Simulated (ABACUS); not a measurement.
**Ti: geometry relaxation (part 2 of 2)**

Continued. System: Ti (Im-3m, 1 atom in the cell). Method: Kohn-Sham DFT of a periodic cell, PW91, GBRV ultrasoft 1.5 PBE, no spin polarisation (ABACUS 3.10.1); cutoff 544.23 eV, 9×9×9 k-mesh, fermi-dirac of 0.05 eV. The structure derives from an entry of the Crystallography Open Database.

Geometry of the input (Å; fractional positions):
```
-1.6410  1.6410  1.6410
1.6410  -1.6410  1.6410
1.6410  1.6410  -1.6410
Ti 0.0000  0.0000  0.0000
```

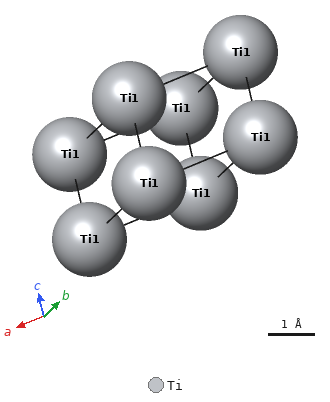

Fig. 1: The geometry at step 1 of the log (spheres-only view of the cell of the calculation, seen at an oblique angle; atoms are numbered from 1 in the order of the input).

Log, continued
```
 SETUP K-POINTS
                                    nspin = 1
                   Input type of k points = Monkhorst-Pack(Gamma)
                                   nkstot = 729
                       right hand lattice = 1
(for reciprocal lattice: )
                             BRAVAIS TYPE = 3
                     BRAVAIS LATTICE NAME = 03. Cubic F (face-centered)
                                    ibrav = 3
                       right hand lattice = 1
(for k-lattice: )
                             BRAVAIS TYPE = 3
                     BRAVAIS LATTICE NAME = 03. Cubic F (face-centered)
                                    ibrav = 3
                       right hand lattice = 1
                        ROTATION MATRICES = 48
                               nkstot_ibz = 35
K-POINTS REDUCTION ACCORDING TO SYMMETRY
     IBZ    DIRECT_X    DIRECT_Y    DIRECT_Z  WEIGHT  ibz2bz
       1  0.00000000  0.00000000  0.00000000  0.0014       0
       2 -0.11111111  0.11111111  0.00000000  0.0165       1
       3 -0.22222222  0.22222222  0.00000000  0.0165       2
       4 -0.33333333  0.33333333  0.00000000  0.0165       3
       5 -0.44444444  0.44444444  0.00000000  0.0165       4
       6 -0.22222222  0.11111111  0.11111111  0.0329      10
       7 -0.11111111 -0.22222222  0.33333333  0.0658      11
       8 -0.44444444  0.33333333  0.11111111  0.0658      12
       9  0.44444444  0.44444444  0.11111111  0.0329      13
      10 -0.22222222 -0.22222222  0.44444444  0.0329      20
      11  0.44444444  0.33333333  0.22222222  0.0658      21
      12  0.33333333  0.33333333  0.33333333  0.0110      30
      13 -0.11111111 -0.11111111  0.33333333  0.0110      91
      14 -0.11111111 -0.22222222  0.44444444  0.0329      92
      15  0.44444444  0.33333333  0.11111111  0.0329      93
      16 -0.11111111  0.11111111  0.11111111  0.0082      98
      17  0.44444444  0.22222222  0.22222222  0.0329     101
      18  0.33333333  0.33333333  0.22222222  0.0329     102
      19 -0.22222222  0.22222222  0.11111111  0.0329     106
      20 -0.33333333  0.33333333  0.11111111  0.0329     114
      21 -0.33333333  0.22222222  0.22222222  0.0329     115
      22 -0.44444444  0.44444444  0.11111111  0.0329     122
      23 -0.44444444  0.33333333  0.22222222  0.0658     123
      24  0.44444444  0.44444444  0.22222222  0.0329     131
      25  0.44444444  0.33333333  0.33333333  0.0329     132
      26  0.22222222  0.22222222  0.33333333  0.0110     182
      27 -0.22222222  0.22222222  0.22222222  0.0082     187
      28 -0.33333333  0.33333333  0.22222222  0.0329     195
      29 -0.44444444  0.44444444  0.22222222  0.0329     203
      30 -0.44444444  0.33333333  0.33333333  0.0329     204
[... 5 further k points ...]

                               nkstot now = 35
[... K-POINTS DIRECT COORDINATES: 35 rows ...]

           k-point number in this process = 9
       minimum distributed K point number = 8
[... stars of the k points ...]

[... K-POINTS CARTESIAN COORDINATES: 9 rows ...]

[... K-POINTS DIRECT COORDINATES: 9 rows ...]

 SETUP PLANE WAVES FOR WAVE FUNCTIONS
     energy cutoff for wavefunc (unit:Ry) = 40
              fft grid for wave functions = [ 24, 24, 24 ]
                    number of plane waves = 887
                         number of sticks = 129

 PARALLEL PW FOR WAVE FUNCTIONS
     PROC   COLUMNS(POT)             PW
        1            129            887
 --------------- sum -------------------
        1            129            887

 SETUP NONLOCAL PSEUDOPOTENTIALS IN PLANE WAVE BASIS
 Ti non-local projectors:
 projector 1 L=0
 projector 2 L=0
 projector 3 L=1
 projector 4 L=1
 projector 5 L=2
 projector 6 L=2
      TOTAL NUMBER OF NONLOCAL PROJECTORS = 18

 Init Non-Local PseudoPotential table :
 Init Non-Local-Pseudopotential done.

                                     npwx = 531

 Make real space PAO into reciprocal space.
       max mesh points in Pseudopotential = 673
     dq(describe PAO in reciprocal space) = 0.01
                                    max q = 763

 number of pseudo atomic orbitals for Ti is 4
WARNING: norm of atomic wavefunction # 3 of atomic type Ti is 0.999989, renormalized

 -------------------------------------------
 SELF-CONSISTENT
 -------------------------------------------
                                 init_chg = atomic

 PW ALGORITHM --------------- ION=   1  ELEC=   1--------------------------------

 Density error is 0.678711660661
                          Error Threshold = 0.01
----------------------------------------------------------
     Energy           Rydberg                 eV
----------------------------------------------------------
 E_KohnSham     -119.0700797170      -1620.0315454653
 E_Harris       -126.0377747698      -1714.8319001105
 E_Fermi        1.1038917355         15.0192175786
----------------------------------------------------------

 PW ALGORITHM --------------- ION=   1  ELEC=   2--------------------------------

 Density error is 0.243780437105
                          Error Threshold = 0.00565593050551
----------------------------------------------------------
     Energy           Rydberg                 eV
----------------------------------------------------------
 E_KohnSham     -119.2634758386      -1622.6628346902
 E_Harris       -115.5324766956      -1571.8999871128
 E_Fermi        0.8851822936         12.0435229622
----------------------------------------------------------

 PW ALGORITHM --------------- ION=   1  ELEC=   3--------------------------------

 Density error is 0.00192480872701
                          Error Threshold = 0.00203150364254
----------------------------------------------------------
     Energy           Rydberg                 eV
----------------------------------------------------------
 E_KohnSham     -119.3208000087      -1623.4427700370
 E_Harris       -119.6600872734      -1628.0590100949
 E_Fermi        0.9856747226         13.4107926025
----------------------------------------------------------

 PW ALGORITHM --------------- ION=   1  ELEC=   4--------------------------------

 Density error is 0.000149678736177
                          Error Threshold = 1.60400727251e-05
----------------------------------------------------------
     Energy           Rydberg                 eV
----------------------------------------------------------
 E_KohnSham     -119.3214500122      -1623.4516137880
 E_Harris       -119.2252111569      -1622.1422169865
 E_Fermi        0.9758744344         13.2774528403
----------------------------------------------------------

 PW ALGORITHM --------------- ION=   1  ELEC=   5--------------------------------

 Density error is 1.30205028546e-07
                          Error Threshold = 1.24732280147e-06
----------------------------------------------------------
     Energy           Rydberg                 eV
----------------------------------------------------------
 E_KohnSham     -119.3214811910      -1623.4520379980
 E_Harris       -119.3241052044      -1623.4877395311
 E_Fermi        0.9782167072         13.3093210974
----------------------------------------------------------

 PW ALGORITHM --------------- ION=   1  ELEC=   6--------------------------------

 Density error is 1.96636395236e-08
                          Error Threshold = 1.08504190455e-09
----------------------------------------------------------
     Energy           Rydberg                 eV
----------------------------------------------------------
 E_KohnSham     -119.3214813091      -1623.4520396037
 E_Harris       -119.3225227777      -1623.4662095120
 E_Fermi        0.9781754174         13.3087593201
----------------------------------------------------------

 PW ALGORITHM --------------- ION=   1  ELEC=   7--------------------------------

 Density error is 6.56221368757e-10
                          Error Threshold = 1.63863662697e-10
----------------------------------------------------------
     Energy           Rydberg                 eV
----------------------------------------------------------
 E_KohnSham     -119.3214813142      -1623.4520396740
 E_KS(sigma->0) -119.3206273688      -1623.4404211506
 E_Harris       -119.3212864163      -1623.4493879520
 E_band         -11.3463410358       -154.3748895388
 E_one_elec     -40.0265457003       -544.5890927817
 E_Hartree      24.1616611163        328.7362643268
 E_xc           -18.1396581438       -246.8027105283
 E_Ewald        -85.3152306956       -1160.7732636442
 E_entropy(-TS) -0.0017078908        -0.0232370466
 E_descf        0.0000000000         0.0000000000
 E_exx          0.0000000000         0.0000000000
 E_Fermi        0.9781488960         13.3083984784
----------------------------------------------------------

 charge density convergence is achieved
 final etot is -1623.4520397 eV
 EFERMI = 13.308398478 eV

 STATE ENERGY(eV) AND OCCUPATIONS    NSPIN == 1
 1/9 kpoint (Cartesian) = 0.0000 0.0000 0.0000 (531 pws)
       1       -43.1504     0.00274348
       2       -19.0158     0.00274348
       3       -19.0158     0.00274348
       4       -19.0158     0.00274348
       5        7.36377     0.00274348
       6        14.2810    9.78807e-12
       7        14.2810    9.78807e-12
       8        14.2810    9.78807e-12
       9        16.0681    2.93625e-27
      10        16.0681    2.93625e-27

 2/9 kpoint (Cartesian) = 0.034183 -0.034183 0.0000 (497 pws)
       1       -43.1342      0.0329218
       2       -19.1013      0.0329218
       3       -19.0421      0.0329218
       4       -19.0163      0.0329218
       5        7.78429      0.0329218
       6        14.0925    5.09458e-09
       7        14.2110    4.75802e-10
       8        14.5896    2.44970e-13
       9        15.8747    1.68561e-24
      10        16.0817    2.68247e-26

 3/9 kpoint (Cartesian) = 0.068366 -0.068366 0.0000 (499 pws)
       1       -43.0932      0.0329218
       2       -19.3136      0.0329218
       3       -19.1081      0.0329218
       4       -19.0177      0.0329218
       5        8.91199      0.0329218
       6        13.6481    3.68499e-05
       7        13.8570    5.65830e-07
       8        15.4415    9.77035e-21
       9        15.7474    2.15251e-23
      10        16.1453    7.53096e-27

 4/9 kpoint (Cartesian) = 0.10255 -0.10255 0.0000 (499 pws)
       1       -43.0461      0.0329218
       2       -19.5484      0.0329218
       3       -19.1823      0.0329218
       4       -19.0193      0.0329218
       5        10.2131      0.0329218
       6        13.1900      0.0301007
       7        13.6405    4.28904e-05
       8        15.9263    6.01082e-25
       9        16.2734    5.79945e-28
      10        16.5824    1.20138e-30

 5/9 kpoint (Cartesian) = 0.13673 -0.13673 0.0000 (496 pws)
       1       -43.0152      0.0329218
       2       -19.6981      0.0329218
       3       -19.2302      0.0329218
       4       -19.0205      0.0329218
       5        10.7813      0.0329218
       6        12.9132      0.0329097
       7        14.2919    9.43908e-11
       8        16.0583    4.28297e-26
       9        16.3949    5.11300e-29
      10        17.4856    1.71568e-38

 6/9 kpoint (Cartesian) = 0.068366 -0.034183 -0.034183 (495 pws)
       1       -43.1056      0.0658436
       2       -19.2467      0.0658436
       3       -19.0725      0.0658436
       4       -19.0364      0.0658436
       5        8.56686      0.0658436
       6        13.8431    1.49189e-06
       7        13.8880    6.08814e-07
       8        15.2205    1.62177e-18
       9        15.6446    3.36049e-22
      10        16.1873    6.49686e-27

[... levels at 3 further k points ...]

------------------------------------------------------------------------------------------
 TOTAL-FORCE (eV/Angstrom)
------------------------------------------------------------------------------------------
                       Ti1         0.0000000000         0.0000000000         0.0000000000
------------------------------------------------------------------------------------------

----------------------------------------------------------------
 TOTAL-STRESS (KBAR)
----------------------------------------------------------------
        -0.4619027495        -0.0000000000         0.0000000000
        -0.0000000000        -0.4619027495        -0.0000000000
        -0.0000000000         0.0000000000        -0.4619027495
----------------------------------------------------------------
 TOTAL-PRESSURE: -0.461903 KBAR

 --------------------------------------------
 !FINAL_ETOT_IS -1623.4520396739517309 eV
 --------------------------------------------
```

File opt.log
```
                Step[ FC]          Energy          fmax
BFGSLineSearch:    0[  0]    -1623.447130       0.3304
BFGSLineSearch:    1[  2]    -1623.452040       0.0050
```

Standard output
```
ABACUS v3.10.1

               Atomic-orbital Based Ab-initio Computation at UStc

 dft_functional readin is: GGA_X_PW91+GGA_C_PW91
 dft_functional in pseudopot file is: PBE
 Please make sure this is what you need

%%%%%%%%%%%%%%%%%%%%%%%%%%%%%%%%%%%%%%%%%%%%%%%%%%%%%%%%%%%%%%%%%%%%%%%%%%%%%%%%%%%%%%%%%%%%%%%%%%%%%%%%%
 Warning: the number of valence electrons in pseudopotential > 4 for Ti: [Ar] 3d2 4s2
 Pseudopotentials with additional electrons can yield (more) accurate outcomes, but may be less efficient.
 If you're confident that your chosen pseudopotential is appropriate, you can safely ignore this warning.
%%%%%%%%%%%%%%%%%%%%%%%%%%%%%%%%%%%%%%%%%%%%%%%%%%%%%%%%%%%%%%%%%%%%%%%%%%%%%%%%%%%%%%%%%%%%%%%%%%%%%%%%%

 UNIFORM GRID DIM        : 24 * 24 * 24
 UNIFORM GRID DIM(BIG)   : 32 * 32 * 32
 UNIFORM GRID DIM(DENSE) : 32 * 32 * 32
func,idGGA_X_PW91 109
func,idGGA_C_PW91 134
 ---------------------------------------------------------
 Self-consistent calculations for electrons
 ---------------------------------------------------------
 SPIN    KPOINTS         PROCESSORS  THREADS
 1       35              4           4
 ---------------------------------------------------------
 Use plane wave basis
 ---------------------------------------------------------
 ELEMENT NATOM       XC
 Ti      1
 ---------------------------------------------------------
 Initial plane wave basis and FFT box
 ---------------------------------------------------------
 -------------------------------------------
 SELF-CONSISTENT :
 -------------------------------------------
 START CHARGE      : atomic
 ITER       ETOT/eV          EDIFF/eV         DRHO
 DA1     -1.62003155e+03   0.00000000e+00   6.7871e-01
 DA2     -1.62266283e+03  -2.63128922e+00   2.4378e-01
 DA3     -1.62344277e+03  -7.79935347e-01   1.9248e-03
 DA4     -1.62345161e+03  -8.84375107e-03   1.4968e-04
 DA5     -1.62345204e+03  -4.24209951e-04   1.3021e-07
 DA6     -1.62345204e+03  -1.60574328e-06   1.9664e-08
 DA7     -1.62345204e+03  -7.02259508e-08   6.5622e-10
----------------------------------------------------------------
 TOTAL-STRESS (KBAR)
----------------------------------------------------------------
        -0.4619027495        -0.0000000000         0.0000000000
        -0.0000000000        -0.4619027495        -0.0000000000
        -0.0000000000         0.0000000000        -0.4619027495
----------------------------------------------------------------
 TOTAL-PRESSURE: -0.461903 KBAR
```

Trajectory as extended XYZ (Å, eV, eV/Å), 2 frames, from step=0 to step=1
```
1
Lattice="-1.6410 1.6410 1.6410 1.6410 -1.6410 1.6410 1.6410 1.6410 -1.6410" Properties=species:S:1:pos:R:3:forces:R:3 step=0 energy=-1623.44713 pressure_GPa=-2.99
Ti    0.0000    0.0000    0.0000    0.0000   0.0000   0.0000
1
Lattice="-1.6252 1.6252 1.6252 1.6252 -1.6252 1.6252 1.6252 1.6252 -1.6252" Properties=species:S:1:pos:R:3:forces:R:3 step=1 energy=-1623.45204 pressure_GPa=-0.05
Ti    0.0000    0.0000    0.0000    0.0000   0.0000   0.0000
```
